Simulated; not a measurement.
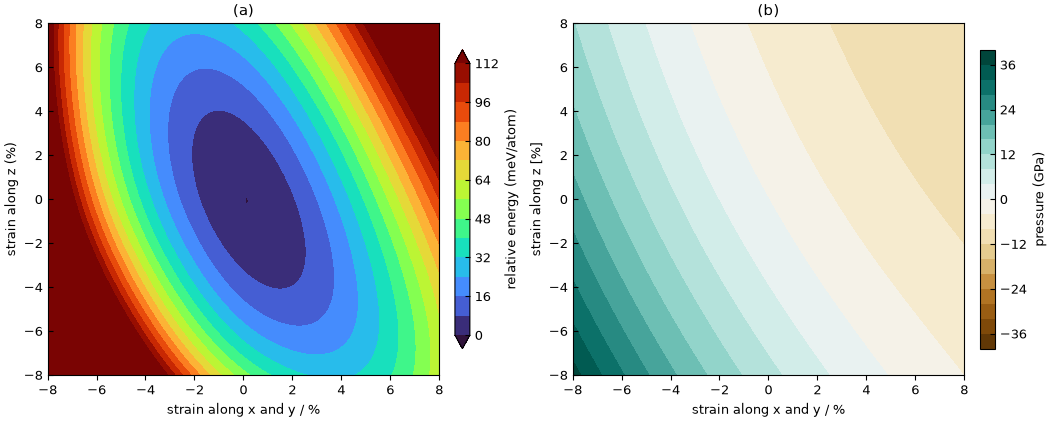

Al (Fm-3m, No. 225; 1 atom in the cell). 
- The cell is strained homogeneously, by one strain along x and y and another along z, with fractional coordinates fixed (x, y and z along the cube axes).
- Coordinates scanned: (1) strain along x and y; (2) strain along z.
- Grid: 5 × 5 points.
- Energies are in meV/atom, from the lowest grid point.
- The calculation used DFT PBE+D3(BJ), scalar-relativistic, plane waves, PAW. Settings: cutoff 420 eV, k-mesh 26×26×26, gaussian smearing 0.15 eV, no spin polarisation.

Panel (a) is the energy; panel (b) is the computed pressure, in GPa.

The picture shows filled contours, one colour for all values above the top of the scale. Between grid points the surface is interpolated.

How does the pressure vary over the map, and what is it at the lowest grid point?

It runs from −11.6 GPa at strain along x and y = 8 %, strain along z = 8 % to 37.6 GPa at strain along x and y = −8 %, strain along z = −8 %. At the lowest grid point, strain along x and y = 0 %, strain along z = 0 %, it is 0.0 GPa.

```csv
"strain along z ↓, strain along x and y →",−8,−4,0,4,8
8,12.3,1.6,−5.2,−9.3,−11.6
4,16.4,4.6,−3.0,−7.8,−10.6
0,21.7,8.7,0.0,−5.6,−9.1
−4,28.7,14.0,4.0,−2.6,−6.9
−8,37.6,20.8,9.2,1.3,−4.0
```
